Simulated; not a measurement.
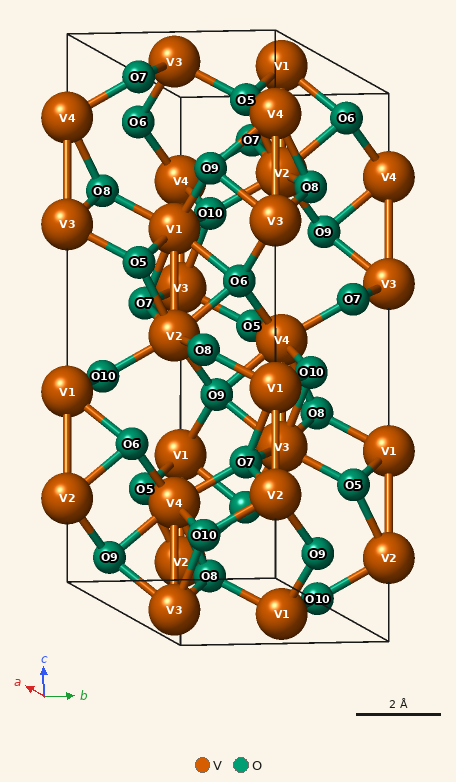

Fig. 1: The structure as given in the input (ball-and-stick view of the cell 3 times as large as that of the calculation, set on its symmetry axes, seen at an oblique angle; atoms are numbered from 1 in the order of the input). An atom can appear more than once, as a periodic image.

Single-point calculation of V2O3 (part 1 of 2)

V2O3 (10 atoms in the cell), computed with DFT r2SCAN, scalar-relativistic, plane waves, PAW, spin-polarised.

The structure derives from an entry of the Crystallography Open Database. Figures and captions count atoms from 1; the log counts them from 0 in places.

The program's output:
```
Engine: dft, x86_64-unknown-linux-gnu
Pseudopotentials: kind: paw
Pseudopotential: V, paw, valence charge 13, recommended cutoff 500 eV (meta_gga), V.paw
Pseudopotential: O, paw, valence charge 6, recommended cutoff 500 eV (meta_gga), O.paw
Functional definition: r2SCAN
  parameter k0 = 0.174
  parameter k1 = 0.065
  parameter a1 = 4.9479
  exchange = r2scan_x(k0 = k0, k1 = k1, a1 = a1)
  correlation = r2scan_c
Crystal: 10 atoms, lattice volume = 100.045 Å³
Basis set: ecut = 500 eV, 2537 PW (Γ), exchange–correlation on 160×160×160 points (64 copies of the dense FFT grid, shifted against one another)
Bands: 58, of which v1, the nominal top of the filled ones, is band 44 counted from 1 (43 counted from 0)
Symmetry: 6 space group operations
Space group: R32 (ITA 155), of the structure as read, at distance tolerance 4.6e-5 Å
Magnetic group: BNS 167.106 (UNI 1336), of the structure as read, at distance tolerance 4.6e-5 Å
k-points: 32 of 216 (time reversal used)
Non-local potential: V, projectors of the file, l = 0: 3, l = 1: 2, l = 2: 3, l = 3: 1
Non-local potential: O, projectors of the file, l = 0: 2, l = 1: 2, l = 2: 1
PAW form: soft (Blöchl's): semilocal exchange-correlation on the pseudo side does not see the compensation charge
PAW frozen core: V, regenerated for the run's functional (the file was generated under x = pbe(κ = 0.804, μ = 0.2195149727645171), c = pbe(β = 0.06672455060314922))
PAW frozen core: O, regenerated for the run's functional (the file was generated under x = pbe(κ = 0.804, μ = 0.2195149727645171), c = pbe(β = 0.06672455060314922))
PAW one-centre angular grid: V, 590 points (default); XC on 160 Gauss nodes
PAW one-centre angular grid: O, 302 points (default); XC on 160 Gauss nodes
Initial density: superposition of atomic densities (chi_scale 0.1, normalization cell, long waves kept (reshape's long-wave potential 0.00 eV rms))
Starting moments: Σ|m| = 8 μB on 4 of 10 sites
Starting magnetic order: antiferromagnet; an inversion exchanges its spin sublattices: spin-degenerate at every k-point
Initial wavefunctions: pseudopotential atomic-orbital guess
Functional: x = r2scan, c = r2scan; τ floored in thin density (d = 2e-4 eV/Å³)
SCF iter   1: F=-15086.974809 eV  HF=-15088.089480 eV  |F-HF|=1.11e0  |Δ(HF+E_count)|=         —  Δρ=4.63e-2 (↑4.63e-2 ↓4.63e-2)  dr2=5.63e0  dr2_τ=1.79e-1  dr2_m=5.58e-1  M=0.000 μB ∫|m|=7.387 μB  β_m=0.30  ethr=3.10e-3  ⟨swp⟩=6.0  Hψ=12546  notcnv=0  defer=79
preconditioner: auto → Kerker (q_TF=auto, 2.671 Å⁻¹)  [metal: Δε(μ)=0.001 eV  Ē_g=9.731 eV  σ=0.050 eV  W_gap=0.02  n_scr=26 (ndim 8)  ℏωp=27.8 eV  f_vac=0.000  D(μ)=21.93/eV (n_scr^D=416)]
spin=Collinear: Kerker preconditioning applied to the charge; magnetization (m = ρ↑ − ρ↓) channel mixes plain (no charge-response kernel on spin).
SCF iter   2: F=-15089.636726 eV  HF=-15088.984857 eV  |F-HF|=6.52e-1  |Δ(HF+E_count)|=   8.95e-1  Δρ=3.08e-2 (↑3.08e-2 ↓3.08e-2)  dr2=2.00e0  dr2_τ=4.66e-2  dr2_m=3.83e-1  M=-0.000 μB ∫|m|=7.285 μB  β_m=0.30  ethr=3.10e-3  ⟨swp⟩=2.0  Hψ=5313  notcnv=0  defer=374  κ⁻¹=1.0e0(r=1)
SCF iter   3: F=-15090.076148 eV  HF=-15089.630571 eV  |F-HF|=4.46e-1  |Δ(HF+E_count)|=   6.46e-1  Δρ=2.25e-2 (↑2.25e-2 ↓2.25e-2)  dr2=9.76e-1  dr2_τ=2.16e-2  dr2_m=2.43e-1  M=0.001 μB ∫|m|=7.258 μB  β_m=0.30  ethr=2.27e-3  ⟨swp⟩=2.0  Hψ=4296  notcnv=0  defer=374  κ⁻¹=4.4e-2(r=2)
SCF iter   4: F=-15090.289496 eV  HF=-15089.963335 eV  |F-HF|=3.26e-1  |Δ(HF+E_count)|=   3.33e-1  Δρ=1.41e-2 (↑1.41e-2 ↓1.38e-2)  dr2=1.18e-1  dr2_τ=9.44e-3  dr2_m=1.49e-1  M=-0.021 μB ∫|m|=7.213 μB  β_m=0.30  ethr=1.11e-3  ⟨swp⟩=2.9  Hψ=6326  notcnv=0  defer=374  κ⁻¹=5.0e-4(r=3)
SCF iter   5: F=-15090.233732 eV  HF=-15090.155133 eV  |F-HF|=7.86e-2  |Δ(HF+E_count)|=   1.92e-1  Δρ=1.34e-2 (↑1.02e-2 ↓1.34e-2)  dr2=1.49e-1  dr2_τ=5.68e-3  dr2_m=1.04e-1  M=0.310 μB ∫|m|=7.242 μB  β_m=0.30  ethr=1.34e-4  ⟨swp⟩=3.0  Hψ=7761  notcnv=0  defer=384  κ⁻¹=4.9e-4(r=4)
SCF iter   6: F=-15090.353056 eV  HF=-15090.255044 eV  |F-HF|=9.80e-2  |Δ(HF+E_count)|=   9.99e-2  Δρ=8.63e-3 (↑8.06e-3 ↓8.63e-3)  dr2=3.71e-2  dr2_τ=2.49e-3  dr2_m=5.32e-2  M=0.173 μB ∫|m|=7.259 μB  β_m=1.00  ethr=1.34e-4  ⟨swp⟩=2.3  Hψ=4511  notcnv=0  defer=384  κ⁻¹=2.0e-4(r=5)
SCF iter   7: F=-15090.404476 eV  HF=-15090.366518 eV  |F-HF|=3.80e-2  |Δ(HF+E_count)|=   1.11e-1  Δρ=4.26e-3 (↑4.26e-3 ↓3.79e-3)  dr2=1.87e-2  dr2_τ=5.09e-4  dr2_m=6.05e-3  M=0.109 μB ∫|m|=7.328 μB  β_m=1.00  ethr=4.22e-5  ⟨swp⟩=2.3  Hψ=6939  notcnv=0  defer=384  κ⁻¹=3.1e-5(r=6)
SCF iter   8: F=-15090.391053 eV  HF=-15090.386194 eV  |F-HF|=4.86e-3  |Δ(HF+E_count)|=   1.97e-2  Δρ=3.57e-3 (↑3.57e-3 ↓3.46e-3)  dr2=3.91e-2  dr2_τ=4.28e-4  dr2_m=2.48e-3  M=0.197 μB ∫|m|=7.332 μB  β_m=0.30  ethr=2.13e-5  ⟨swp⟩=2.1  Hψ=6871  notcnv=0  defer=381  κ⁻¹=2.3e-5(r=7)
SCF iter   9: F=-15090.418918 eV  HF=-15090.403051 eV  |F-HF|=1.59e-2  |Δ(HF+E_count)|=   1.69e-2  Δρ=2.81e-3 (↑2.81e-3 ↓2.29e-3)  dr2=6.45e-3  dr2_τ=3.50e-4  dr2_m=3.31e-3  M=0.010 μB ∫|m|=7.319 μB  β_m=0.30  ethr=2.13e-5  ⟨swp⟩=2.5  Hψ=6606  notcnv=0  defer=383  κ⁻¹=1.0e-5(r=8)
SCF iter  10: F=-15090.426633 eV  HF=-15090.413956 eV  |F-HF|=1.27e-2  |Δ(HF+E_count)|=   1.09e-2  Δρ=1.77e-3 (↑1.32e-3 ↓1.77e-3)  dr2=1.04e-3  dr2_τ=8.17e-5  dr2_m=1.85e-3  M=0.043 μB ∫|m|=7.330 μB  β_m=0.30  ethr=7.34e-6  ⟨swp⟩=2.0  Hψ=5232  notcnv=0  defer=382  κ⁻¹=1.3e-5(r=8)
SCF iter  11: F=-15090.429662 eV  HF=-15090.421709 eV  |F-HF|=7.95e-3  |Δ(HF+E_count)|=   7.75e-3  Δρ=1.88e-3 (↑1.76e-3 ↓1.88e-3)  dr2=1.80e-3  dr2_τ=6.16e-5  dr2_m=1.96e-3  M=0.048 μB ∫|m|=7.333 μB  β_m=0.76  ethr=1.18e-6  ⟨swp⟩=2.1  Hψ=6556  notcnv=0  defer=376
Mixer restart at iter 11: flushing history
spin-set hold released at iteration 11 (site moments contracting): the magnetisation degrees of freedom join the quasi-Newton model from the next iteration; the mixer history was flushed
SCF iter  12: F=-15090.428909 eV  HF=-15090.426991 eV  |F-HF|=1.92e-3  |Δ(HF+E_count)|=   5.28e-3  Δρ=2.52e-3 (↑1.86e-3 ↓2.52e-3)  dr2=7.41e-3  dr2_τ=1.26e-4  dr2_m=2.32e-3  M=-0.033 μB ∫|m|=7.335 μB  β_m=0.55  ethr=1.18e-6  ⟨swp⟩=2.0  Hψ=6474  notcnv=0  defer=373  κ⁻¹=1.0e0(r=1)
SCF iter  13: F=-15090.431889 eV  HF=-15090.427500 eV  |F-HF|=4.39e-3  |Δ(HF+E_count)|=   5.09e-4  Δρ=2.13e-3 (↑1.58e-3 ↓2.13e-3)  dr2=3.47e-3  dr2_τ=7.08e-5  dr2_m=1.78e-3  M=-0.009 μB ∫|m|=7.334 μB  β_m=0.46  ethr=1.18e-6  ⟨swp⟩=1.0  Hψ=3617  notcnv=0  defer=372  κ⁻¹=1.8e-3(r=2)
SCF iter  14: F=-15090.438375 eV  HF=-15090.437074 eV  |F-HF|=1.30e-3  |Δ(HF+E_count)|=   9.57e-3  Δρ=1.24e-3 (↑1.11e-3 ↓1.24e-3)  dr2=9.37e-4  dr2_τ=2.44e-5  dr2_m=5.48e-4  M=-0.000 μB ∫|m|=7.331 μB  β_m=0.35  ethr=1.18e-6  ⟨swp⟩=2.1  Hψ=6905  notcnv=0  defer=372  κ⁻¹=2.7e-4(r=3)
SCF iter  15: F=-15090.440702 eV  HF=-15090.440228 eV  |F-HF|=4.75e-4  |Δ(HF+E_count)|=   3.15e-3  Δρ=7.61e-4 (↑7.61e-4 ↓7.26e-4)  dr2=5.14e-4  dr2_τ=1.06e-5  dr2_m=1.34e-4  M=-0.001 μB ∫|m|=7.329 μB  β_m=0.50  ethr=1.07e-6  ⟨swp⟩=2.0  Hψ=6552  notcnv=0  defer=370  κ⁻¹=8.0e-5(r=4)
SCF iter  16: F=-15090.441465 eV  HF=-15090.441299 eV  |F-HF|=1.65e-4  |Δ(HF+E_count)|=   1.07e-3  Δρ=3.80e-4 (↑3.80e-4 ↓3.75e-4)  dr2=1.79e-4  dr2_τ=3.51e-6  dr2_m=3.17e-5  M=0.000 μB ∫|m|=7.327 μB  β_m=0.59  ethr=5.84e-7  ⟨swp⟩=2.0  Hψ=6446  notcnv=0  defer=370  κ⁻¹=5.6e-5(r=5)
SCF iter  17: F=-15090.441572 eV  HF=-15090.441475 eV  |F-HF|=9.66e-5  |Δ(HF+E_count)|=   1.76e-4  Δρ=1.45e-4 (↑1.21e-4 ↓1.45e-4)  dr2=1.82e-5  dr2_τ=5.20e-7  dr2_m=8.38e-6  M=0.000 μB ∫|m|=7.327 μB  β_m=0.88  ethr=2.04e-7  ⟨swp⟩=2.0  Hψ=6334  notcnv=0  defer=370  κ⁻¹=4.4e-5(r=6)
SCF iter  18: F=-15090.441577 eV  HF=-15090.441570 eV  |F-HF|=6.56e-6  |Δ(HF+E_count)|=   9.52e-5  Δρ=6.62e-5 (↑6.62e-5 ↓6.12e-5)  dr2=9.39e-6  dr2_τ=1.82e-7  dr2_m=1.27e-6  M=-0.001 μB ∫|m|=7.327 μB  β_m=0.51  ethr=2.07e-8  ⟨swp⟩=2.0  Hψ=6513  notcnv=0  defer=381  κ⁻¹=4.2e-5(r=7)
SCF iter  19: F=-15090.441585 eV  HF=-15090.441583 eV  |F-HF|=1.58e-6  |Δ(HF+E_count)|=   1.27e-5  Δρ=3.40e-5 (↑3.16e-5 ↓3.40e-5)  dr2=2.16e-6  dr2_τ=4.99e-8  dr2_m=2.39e-7  M=-0.000 μB ∫|m|=7.327 μB  β_m=1.20  ethr=1.07e-8  ⟨swp⟩=2.0  Hψ=5783  notcnv=0  defer=381  κ⁻¹=1.3e-5(r=8)
SCF iter  20: F=-15090.441584 eV  HF=-15090.441584 eV  |F-HF|=2.80e-7  |Δ(HF+E_count)|=   9.88e-7  Δρ=3.29e-5 (↑2.20e-5 ↓3.29e-5)  dr2=1.85e-6  dr2_τ=2.66e-8  dr2_m=3.35e-7  M=0.001 μB ∫|m|=7.327 μB  β_m=0.73  ethr=2.45e-9  ⟨swp⟩=2.0  Hψ=6187  notcnv=0  defer=381  κ⁻¹=1.6e-5(r=8)
SCF iter  21: F=-15090.441585 eV  HF=-15090.441585 eV  |F-HF|=2.19e-7  |Δ(HF+E_count)|=   8.61e-7  Δρ=1.79e-5 (↑1.35e-5 ↓1.79e-5)  dr2=5.19e-7  dr2_τ=8.81e-9  dr2_m=1.04e-7  M=0.000 μB ∫|m|=7.327 μB  β_m=0.40  ethr=2.10e-9  ⟨swp⟩=2.0  Hψ=3573  notcnv=0  defer=381  κ⁻¹=1.1e-5(r=8)
SCF iter  22: F=-15090.441586 eV  HF=-15090.441586 eV  |F-HF|=8.61e-8  |Δ(HF+E_count)|=   8.20e-7  Δρ=7.82e-6 (↑5.67e-6 ↓7.82e-6)  dr2=7.79e-8  dr2_τ=1.68e-9  dr2_m=1.95e-8  M=0.000 μB ∫|m|=7.327 μB  ethr=1.14e-10  ⟨swp⟩=8.1  Hψ=16569  notcnv=0
SCF 1 converged in 22 iterations: F = -15090.441586 eV  dr2 = 7.79e-8
  greatest PAW one-centre occupation: 1.002 electrons in one spin orbital (limit 2), on the V atom at site 3 (counted from 0), in its partial waves of l = 1
```

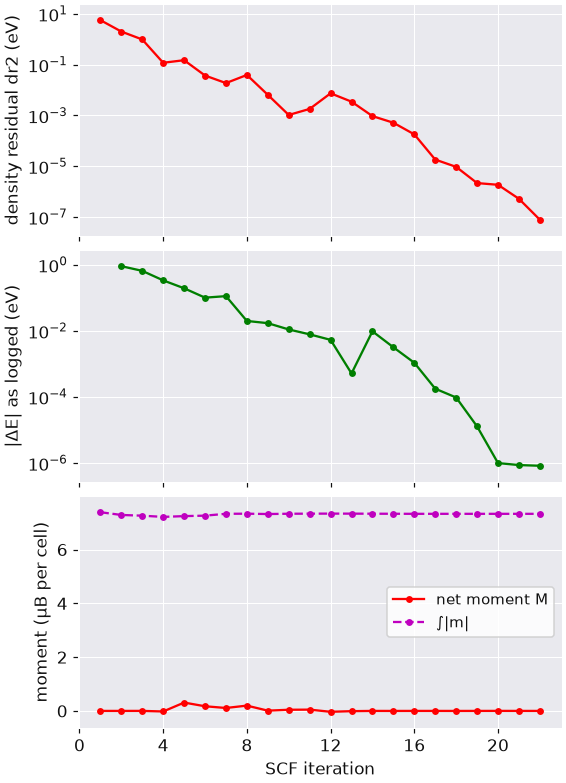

Fig. 2: Convergence of the self-consistent field: density residual dr2, size of the energy change and magnetic moment against the SCF iteration. The residual falls unevenly and jumps up by a factor of two or more 2 times on the way down. The net moment starts and ends at 0.0 μB per cell.

```
this state was not tested for a lower state beside it, because the mixer in use, unlike msr1, does not test its closes by its own steps (another_mixer; see scf.mixing.algorithm and scf.lower_state_search)
SCF converged after 22 iterations
Magnetization: 0.0001 μB (44.0000 up, 44.0000 down)
Absolute magnetization: 7.3280 μB (∫|ρ↑−ρ↓|, with the PAW one-centre terms)
Spin contamination: 3.4997 ħ² per cell (⟨S²⟩ above its minimum at these occupations)
Per-site moments (μB) at R_I (Å): [(1.393468224290169, 0.812442062644532), (1.3934682242901668, 0.8124420626445321), (-1.3934393211744305, 0.812442062644532), (-1.3934393211744303, 0.8124420626445318), (0.0073063762449951134, 0.8124420626445318), (0.007306376244994675, 0.812442062644532), (0.007306376244994522, 0.812442062644532), (-0.00730934719541299, 0.812442062644532), (-0.007309347195413025, 0.8124420626445321), (-0.0073093471954133815, 0.8124420626445321)]
Free energy (F): -15090.441586 eV
Harris-Foulkes:  -15090.441586 eV  (|F-HF|=8.61e-8)
Internal energy: -15090.429293 eV  (E = F + TS)
E sigma→0 (E₀):  -15090.435439 eV
Entropy (-TS):   -0.012293 eV (-1.229 meV/atom)
Fermi energy:    12.514099 eV
```

Cost: the r2SCAN single point behind this (10 atoms in its input) took 83 s of wall time on 4 threads of Intel Xeon at 2.5 GHz (Skylake/Cascade Lake), with a peak memory of 0.9 GiB. Command: `dft run input.yaml --threads 4 --pin off --max-ram 10240MiB --backend cpu --events-out ev --progress --plain --runs-dir out`. The host was shared with other jobs. The program was a development build.
